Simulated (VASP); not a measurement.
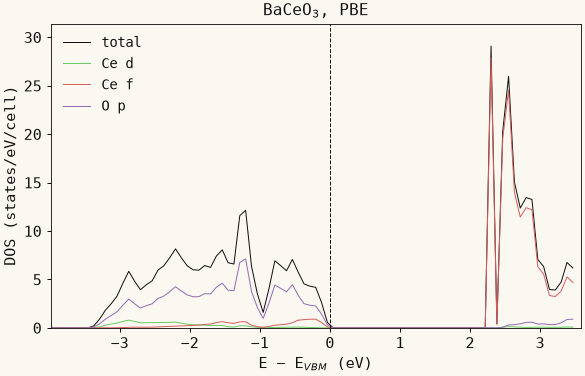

Density of states. Energies are counted from the top of the valence band. The partial curves are projected inside the PAW spheres; the rest of the total lies in parts that aren't drawn and between the spheres.

The VASP input:

POSCAR:
```
BaCeO3
1.0
    4.4363740000      0.0000000000      0.0000000000
    0.0000000000      4.4363740000      0.0000000000
    0.0000000000      0.0000000000      4.4363740000
Ba Ce O
1 1 3
Direct
    0.0000000000      0.0000000000      0.0000000000
    0.5000000000      0.5000000000      0.5000000000
    0.5000000000      0.5000000000      0.0000000000
    0.0000000000      0.5000000000      0.5000000000
    0.5000000000      0.0000000000      0.5000000000
```

INCAR.step1:
```
SYSTEM = BaCeO3
ALGO = Normal
EDIFF = 1E-6
ENCUT = 520
GGA = PE
ISIF = 2
ISMEAR = -1
LASPH = .True.
LCHARG = .True.
LMAXMIX = 6
LREAL = .False.
LWAVE = .False.
NBANDS = 28
NELM = 100
PREC = Accurate
SIGMA = 0.1
```

KPOINTS.step1:
```
k-points
0
Gamma
  5 5 5
  0 0 0
```

INCAR.step2:
```
SYSTEM = BaCeO3
ALGO = Normal
EDIFF = 1E-6
ENCUT = 520
GGA = PE
ICHARG = 11
ISIF = 2
ISMEAR = -5
LASPH = .True.
LCHARG = .False.
LMAXMIX = 6
LORBIT = 11
LREAL = .False.
LWAVE = .False.
NBANDS = 28
NEDOS = 2001
NELM = 100
PREC = Accurate
SIGMA = 0.1
```

KPOINTS.step2:
```
k-points
0
Gamma
  8 8 8
  0 0 0
```

System: cubic perovskite-type BaCeO3, space group Pm-3m (No. 221), 5 atoms in the cell.

Level of theory: PBE, VASP PAW PBE potentials, release 64 (Ba_sv, Ce, O), no spin polarisation, no spin-orbit coupling, 5×5×5 k mesh in the self-consistent step, 520 eV cutoff; code VASP.

Question: Metal or insulator, going by the density of states?

Answer: There is a gap; over the k points computed it is 2.29 eV.

Question: Which states form the band edges?

Answer: By projected weight, the top eV of the valence band is O p (76 %) and Ce f (14 %); the bottom eV of the conduction band is Ce f almost alone (inside the spheres). The gap is of charge-transfer type, from anion p to metal f states.

Question: Where is the tallest peak in the window, and which states make it?

Answer: The tallest peak in the window is at 2.3 eV; by projected weight it is Ce f almost alone (inside the spheres).

The density of states was taken on a 8×8×8 mesh with the tetrahedron method. Spin-orbit coupling is left out, which matters for Ce. Semilocal functionals put the empty 4f levels of Ce too low. LDA, GGA and most meta-GGA functionals understate gaps. The cell was derived from a database entry in an earlier step, so it needn't be the measured one.

Run time: the VASP run behind this (5 atoms in its input) took 2 min of wall time on one MPI rank of Intel Xeon Platinum 8488C (Sapphire Rapids). Launch command: `mpirun -np 1 vasp_std > vasp.out`. The host was shared with other jobs.
